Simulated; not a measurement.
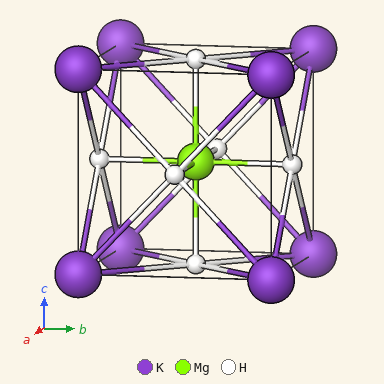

The figure gives a ball-and-stick picture of the atoms, viewed slightly off an axis. Lines trace the edges of the conventional unit cell.

KMgH₃, space group P4/mmm (No. 123), a = 3.992 Å, b = 3.992 Å, c = 4.186 Å, α = 90.00°, β = 90.00°, γ = 90.00°. Source of the structure: a structure as deposited in the Crystallography Open Database. The cell was then strained or its atoms displaced on purpose. It went into a calculation with the program.

This one geometry was computed with an electronic-structure code (DFT, plane waves, PAW) at three levels of theory: PBE, HSE06 and r2SCAN. It was relaxed with r2SCAN and then strained.

### How does the band gap change with the level of theory?

PBE: a gap of 2.37 eV, indirect; r2SCAN: a gap of 3.02 eV, indirect; HSE06: a gap of 3.38 eV, indirect.

### Collect the results in a table.

| level | cutoff (eV) | k-mesh of the run's cell | gap (eV) | pressure (GPa) |
| --- | --- | --- | --- | --- |
| PBE | 420 | 6×6×6 | 2.37 | -0.7 |
| HSE06 | 420 | 4×4×4 | 3.38 | -1.3 |
| r2SCAN | 500 | 6×6×6 | 3.02 | -1.6 |

Gaps are taken on the k-mesh or band path of each run.

Wall-clock times with 5 atoms in the input: PBE single point, 0.83 s; r2SCAN single point, 2 s; HSE06 single point, 11 s. They ran on 4 threads of Arm Neoverse V2. Each time covers all that its run computed. The hosts were shared, and the program was a development build.
